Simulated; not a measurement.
System: Gd₂O₃, space group P-3m1, 5 atoms in the cell.

```cif
data_structure
_symmetry_space_group_name_H-M 'P-3m1'
_symmetry_Int_Tables_number 164
_cell_length_a 3.7285
_cell_length_b 3.7285
_cell_length_c 5.8941
_cell_angle_alpha 90.000
_cell_angle_beta 90.000
_cell_angle_gamma 120.000
_cell_volume 70.96
loop_
_atom_site_label
_atom_site_type_symbol
_atom_site_symmetry_multiplicity
_atom_site_Wyckoff_symbol
_atom_site_fract_x
_atom_site_fract_y
_atom_site_fract_z
_atom_site_occupancy
Gd1 Gd 2 d 0.33333 0.66667 0.24788 1
O1 O 2 d 0.33333 0.66667 0.64569 1
O2 O 1 a 0.00000 0.00000 0.00000 1
```

Level of theory: LDA, built-in PAW, collinear spin, ferromagnetic start, no spin-orbit coupling, 8×8×5 k mesh, 420 eV cutoff, Fermi-Dirac smearing of 0.05 eV.

What will the band structure and density of states look like? The path is Γ–M–K–Γ–A–L–H–A|L–M|K–H.

A semiconductor. The gap along this path is 2.80 eV, with both edges at Γ but in opposite spins; within one spin the smallest direct gap is 3.28 eV, at Γ. The top filled level has spin up and the bottom empty one spin down. The two spin channels differ: the cell has a net moment of 14.0 μB, with spin up in the majority.

The run ends ferromagnetic, with 14.00 μB a cell. Spin-orbit coupling is left out, which matters for Gd. The magnetic state is the one that this start led to; another may lie lower. The PAW data sets were made with another functional. Semilocal functionals put the empty 4f levels of Gd too low. LDA, GGA and most meta-GGA functionals understate gaps. The cell is at −8 GPa in this functional. The cell comes from a database of computed structures, and whether it is the stable form of this composition wasn't checked.

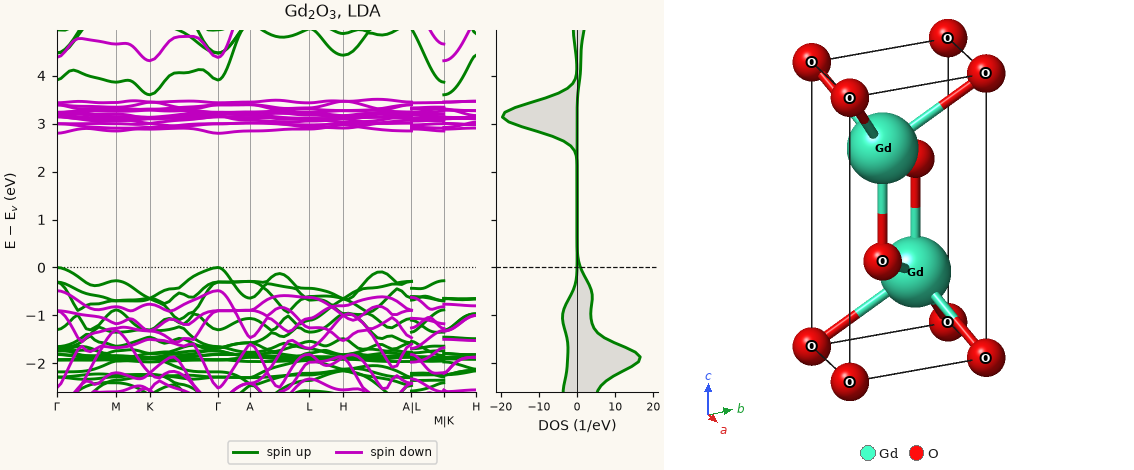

Band structure and density of states, beside the structure. Energies are counted from the top of the valence band. Spin-down states are drawn negative. The DOS curve is built from the levels of the k mesh with Gaussians 0.55 eV wide, which also blur the band edges; ripples of that width can come from the mesh.

Time and hardware: a run of the LDA band structure behind this (5 atoms in its input) took 31 s (wall time) on one thread of Intel Xeon at 2.3 GHz, with a peak memory of 0.57 GiB. Launch command: `dft run input.yaml --threads 1 --pin off --max-ram 3584MiB --backend cpu --events-out ev --progress --plain --runs-dir out`. The host was shared, so the time is rough. The program was a development build.
